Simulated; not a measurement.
```
Cd S
1.0
     4.07892    0.00000    0.00000
    -2.03946    3.53245    0.00000
     0.00000    0.00000    6.65779
Cd S
2 2
Direct
  0.33333 0.66667 0.00000
  0.66667 0.33333 0.50000
  0.33333 0.66667 0.38500
  0.66667 0.33333 0.88500
```

Space group P6₃mc.

The calculation used DFT, LDA, PAW with the program's default frozen-core files, scalar-relativistic.

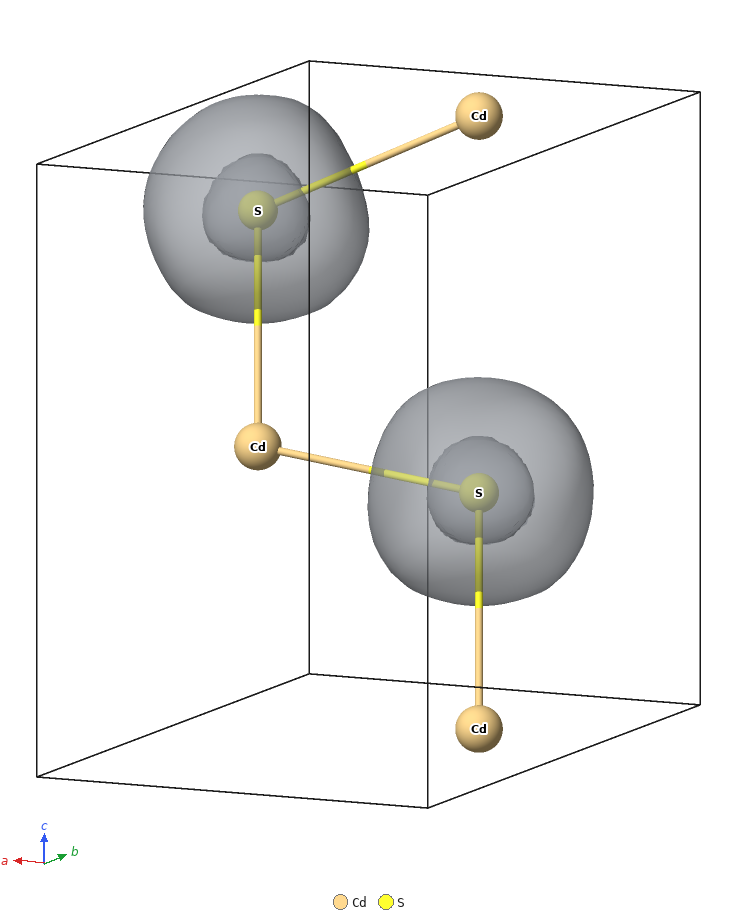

CdS. Isosurface of the ELF at 0.7 (grey), seen at an oblique angle. Core shells and regions of very low density are left out. Sticks mark near contacts.

In a PAW calculation such maps are meaningful between the atoms, not at the nuclei.

**What do the ELF domains correspond to?**

The ELF exceeds this value in two regions wrapped around S (the valence shell of each), counted in one cell of 4 atoms. Any copies at cell faces, edges or corners count once.

Values along the shortest contacts:
Cd–S (2.48 Å): the ELF peaks at about 0.90 in the valence shell of S, 0.8 Å from its nucleus, and is about 0.30 at the midpoint. Cd–S (2.56 Å): the ELF peaks at about 0.90 in the valence shell of S, 0.9 Å from its nucleus, and is about 0.30 at the midpoint.

**Metal or insulator at this level of theory?**

It is gapped, with a Kohn–Sham gap of 1.0 eV on the k-point mesh (the band edges may lie off the mesh, which would make the gap smaller).

The run behind this (4 atoms in its input) took 13 s on one thread of Arm Neoverse V1, with a peak memory of 0.37 GiB. Launch command: `dft run input.yaml --threads 1 --pin off --max-ram 4096MiB --backend cpu --events-out ev --progress --plain --runs-dir out`. The host was shared, so the time is rough. The program was a development build.
